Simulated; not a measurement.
# ZrPbO3: 6 runs along one coordinate

System: ZrPbO3 (Pm, 5 atoms in the cell).
Method: DFT PBEsol, scalar-relativistic, plane waves, PAW, no spin polarisation.

The 6 runs differ only in the geometry, by a strain of the cell at fixed fractional positions. Against run 4, the strain is εyy = −0.03 η, εyz = η and εzz = −0.03 η. The structure derives from an entry of the Crystallography Open Database.

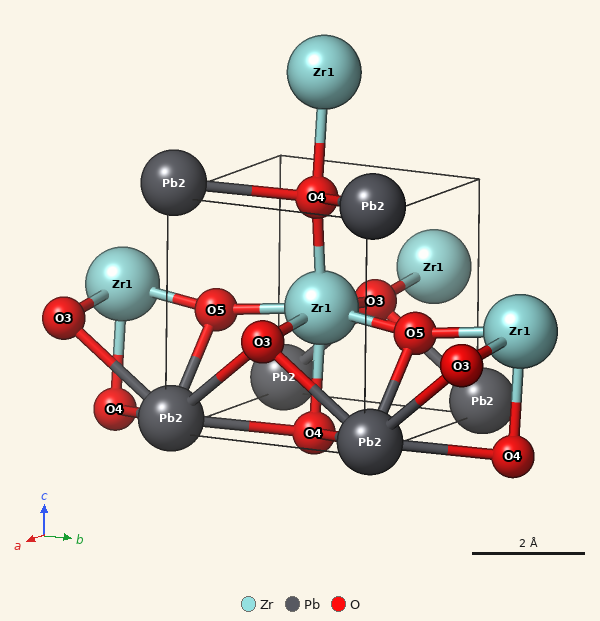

Figure 1. The structure of run 4 (ball-and-stick view of the cell of the calculation, set on other vectors, seen at an oblique angle; bonded neighbours outside the cell are drawn too; atoms are numbered from 1 in the order of the input). An atom can appear more than once, as a periodic image.

## Input of run 4
```yaml
crystal:
  lattice:
    - [4.1159824982, 0.0, 0.0]
    - [0.0, 3.0146992486, 3.0797842598]
    - [0.0, -2.846243232, 2.915091776]
  atoms:
    - { symbol: Zr, position: [0.5, 0.4922640289, 0.4922640289] }
    - { symbol: Pb, position: [0.0, 0.0497833005, 0.0497833005] }
    - { symbol: O, position: [0.5, 0.4381660504, 0.9706773141] }
    - { symbol: O, position: [0.5, 0.9706773141, 0.4381660504] }
    - { symbol: O, position: [0.0, 0.442109306, 0.442109306] }
basis:
  ecutwfc: 420
kpoints:
  mp_grid: { grid: [6, 6, 6] }
hamiltonian:
  xc: pbesol
scf:
  occupations: { method: gaussian, width: 0.05 }
output:
  forces: true
  stress: true
  eigenvalues: true
```

Command:
```bash
dft run input.yaml --threads 1 --pin off --max-ram 2560MiB --backend cpu --events-out ev --progress --plain --runs-dir out
```

Lattice vectors (Å) and fractional positions of run 4:
```
   4.115982    0.000000    0.000000
   0.000000    3.014699    3.079784
   0.000000   -2.846243    2.915092
Zr  0.500000  0.492264  0.492264
Pb  0.000000  0.049783  0.049783
O   0.500000  0.438166  0.970677
O   0.500000  0.970677  0.438166
O   0.000000  0.442109  0.442109
```

Run 2 differs from it as follows:
```diff
-    - [0.0, 3.0146992486, 3.0797842598]
-    - [0.0, -2.846243232, 2.915091776]
+    - [0.0, 2.8180673146, 2.8875453464]
+    - [0.0, -3.042875166, 3.1073306894]
```

## Results, with one run withheld

```csv
run,strain parameter η (%),"free energy per atom, from the lowest run given (meV)",pressure (GPa),gap on the mesh (eV)
1,−10.3181,98.06,4.60,2.15
2,−6.5652,?,?,?
3,−1.8765,0.00,0.07,2.56
4,0.0000,11.80,0.64,2.47
5,1.8765,35.94,1.78,2.35
6,3.7530,73.59,3.50,2.22
```

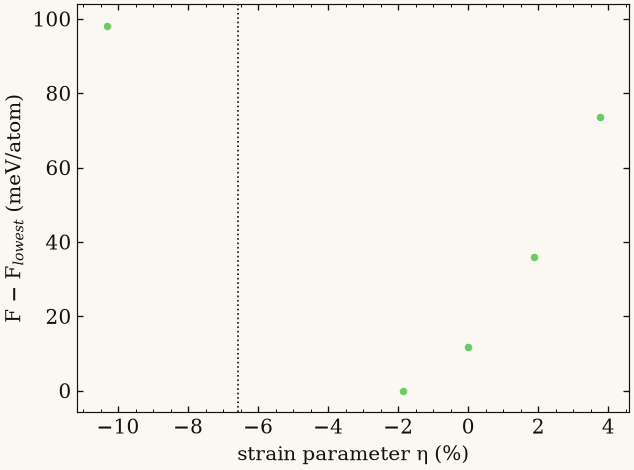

Figure 2. Free energy per atom of the runs given; the dotted line marks run 2.

What should run 2 give?

A cubic polynomial in the coordinate, fitted to the 5 runs given, misses them by at most 0.14 meV per atom. With x = η + 1.3130, it reads F = 2.2149 + 4.8337 x + 1.7871 x² + 0.0075989 x³ (meV per atom). At run 2 it gives 25.02 meV per atom, and the run itself gives 22.31. The fit has its minimum at η = −2.6773 %. The fit misses that run by 2.71 meV per atom. The gap on the mesh lies between 2.15 eV (run 1) and 2.56 eV (run 3); run 2 has 2.41 eV. These are gaps of this functional on this mesh, which can miss the band edges; they aren't the measured gap.

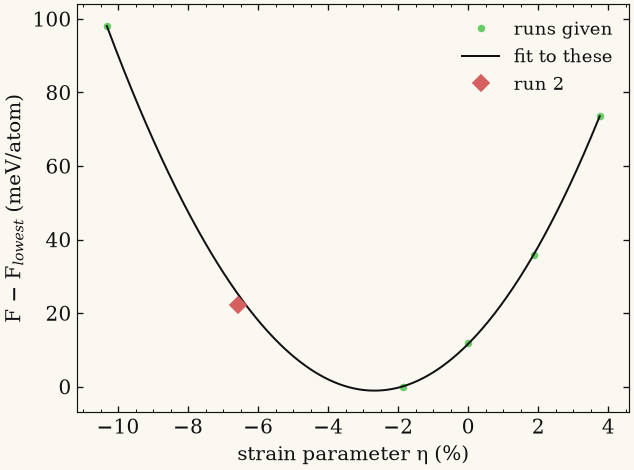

Figure 3. The fit and the withheld run.

## Output, shortened to warnings, some set-up lines, iterations and results (run 2)
```
Basis set: ecut = 420 eV, 1395 PW (Γ), exchange–correlation on 60×54×60 points (8 copies of the dense FFT grid, shifted against one another)
Symmetry: 2 space group operations
k-points: 80 of 216 (time reversal used)
Initial density: superposition of atomic densities (neutral atoms: chi_scale 0, normalization atom), corrected by the library's trained network
[...]
SCF iter   1: F=—  HF=-17570.965885 eV  |F-HF|=—  |Δ(HF+E_count)|=         —  Δρ=1.76e-2  dr2=2.00e-1  ethr=1.77e-3  ⟨swp⟩=6.4  Hψ=10448  notcnv=0
SCF iter   2: F=—  HF=-17570.923304 eV  |F-HF|=—  |Δ(HF+E_count)|=   4.26e-2  Δρ=4.30e-3  dr2=1.53e-2  ethr=4.54e-4  ⟨swp⟩=2.5  Hψ=3684  notcnv=0  defer=78
SCF iter   3: F=—  HF=-17570.920128 eV  |F-HF|=—  |Δ(HF+E_count)|=   3.18e-3  Δρ=1.11e-3  dr2=7.24e-4  ethr=3.47e-5  ⟨swp⟩=2.0  Hψ=2810  notcnv=0
SCF iter   4: F=—  HF=-17570.920008 eV  |F-HF|=—  |Δ(HF+E_count)|=   1.20e-4  Δρ=1.13e-4  dr2=6.75e-6  ethr=1.65e-6  ⟨swp⟩=2.0  Hψ=2783  notcnv=0
SCF iter   5: F=—  HF=-17570.919801 eV  |F-HF|=—  |Δ(HF+E_count)|=   2.07e-4  Δρ=2.69e-5  dr2=6.23e-7  ethr=1.53e-8  ⟨swp⟩=2.0  Hψ=3833  notcnv=0
SCF iter   6: F=-17570.919801 eV  HF=-17570.919801 eV  |F-HF|=1.04e-8  |Δ(HF+E_count)|=   1.31e-7  Δρ=9.02e-6  dr2=4.68e-8  ethr=2.27e-10  ⟨swp⟩=7.1  Hψ=10035  notcnv=0
SCF 1 converged in 6 iterations: F = -17570.919801 eV  dr2 = 4.68e-8
SCF converged after 6 iterations
Free energy (F): -17570.919801 eV
Harris-Foulkes:  -17570.919801 eV  (|F-HF|=1.04e-8)
Internal energy: -17570.919801 eV  (E = F + TS)
E sigma→0 (E₀):  -17570.919801 eV
Fermi energy:    10.791243 eV
--- Per-component energies (eV) ---
  E_band       = -133.299284
  E_kinetic    = 1147.444770
  E_local      = -2625.066911  (includes V_loc(G=0)·N_el)
  E_nonlocal   = 574.527361
  E_hartree    = 946.904672
  E_xc         = -600.811043
  E_vxc        = -606.916690  (∫ρ·V_xc dr)
  E_paw        = -13608.480182  (= ΣΔE_a)
  E_vpaw       = -517.105577  (= ΣTr[D̂ρ^β])
  E_aug_tail   = 0.007372  (compensation charges beyond the density's cutoff)
  E_ewald      = -3405.779541
  E_core_change = 0.333701  (= ΣΔE_core)
  E_smearing   = -0.000000  (= −TS)
  E_closure    = 0.000000  (closes the sum)
  Σ components = -17570.919801   (vs F -17570.919801, Δ=0.00e0)
--- Forces (eV/Å), atoms counted from 1 ---
  atom   1  Zr     0.00000000    -1.05005742    -0.00957931
  atom   2  Pb     0.00000000     0.08170610    -0.01469737
  atom   3  O      0.00000000     0.33296528    -0.16149381
  atom   4  O      0.00000000     0.55131310     0.19399034
  atom   5  O      0.00000000     0.08411210    -0.00813478
  max |Σ_I F_I| component: 8.51e-5 eV/Å
--- Stress (GPa, compression-positive) ---
        0.194291       0.000000       0.000000
        0.000000       1.698937       7.064512
        0.000000       7.064513       1.514975
  P = ⅓ Tr σ = 1.1361 GPa (11.361 kbar)
```

Notes: Spin–orbit coupling is left out, which matters for Pb.

Time and hardware: 6 timed runs behind this (PBEsol single point; inputs of 5 atoms) took 11 to 12 s of wall time each (median 12 s), on one thread of Arm Neoverse V2. The hosts were shared, and the program was a development build.
